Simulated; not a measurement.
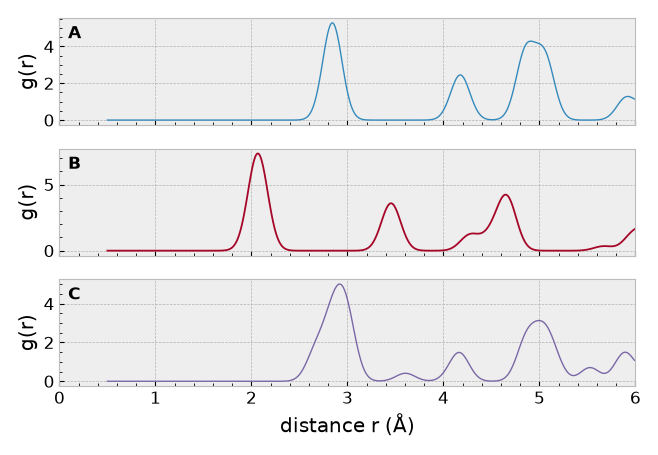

Element-resolved g(r), computed from the atomic positions of Mo2N, each distance broadened by a Gaussian of σ = 0.10 Å. It is based on the end point of a relaxation at fixed volume with DFT r2SCAN, scalar-relativistic, plane waves, PAW.

Space group I4_1/amd:1 (No. 141). a = 4.179 Å, b = 4.179 Å, c = 7.722 Å, α = 90.00°, β = 90.00°, γ = 90.00°
| atom | site | symmetry | x | y | z |
| --- | --- | --- | --- | --- | --- |
| Mo | 8e | 2mm. | 0.0000 | 0.0000 | 0.2660 |
| N | 4a | -4m2 | 0.0000 | 0.0000 | 0.0000 |

### Which pair of elements belongs to which panel?

panel A is N–N (first distance 2.85 Å); panel B is Mo–N (first distance 2.05 Å); panel C is Mo–Mo (first distance 2.68 Å).

### Give the first two coordination shells of each pair (distances closer than 0.12 Å counted as one shell; neighbours averaged over all atoms of the first element).

```
 pair  first shell (Å)  neighbours in it  second shell (Å)  neighbours in the second
  N–N             2.85         4 N per N              4.18                         4
 Mo–N        2.05–2.09        3 N per Mo              3.46                         4
Mo–Mo             2.68       2 Mo per Mo              2.85                         4
```

Time and hardware: the r2SCAN fixed-volume relaxation behind this (6 atoms in its input) needed 2.2 min of wall time on one thread of Intel Xeon Platinum 8488C (Sapphire Rapids). The command was `dft run input.yaml --threads 1 --pin off --max-ram 2560MiB --backend cpu --events-out ev --progress --plain --runs-dir out`. The host was shared, and the program was a development build.
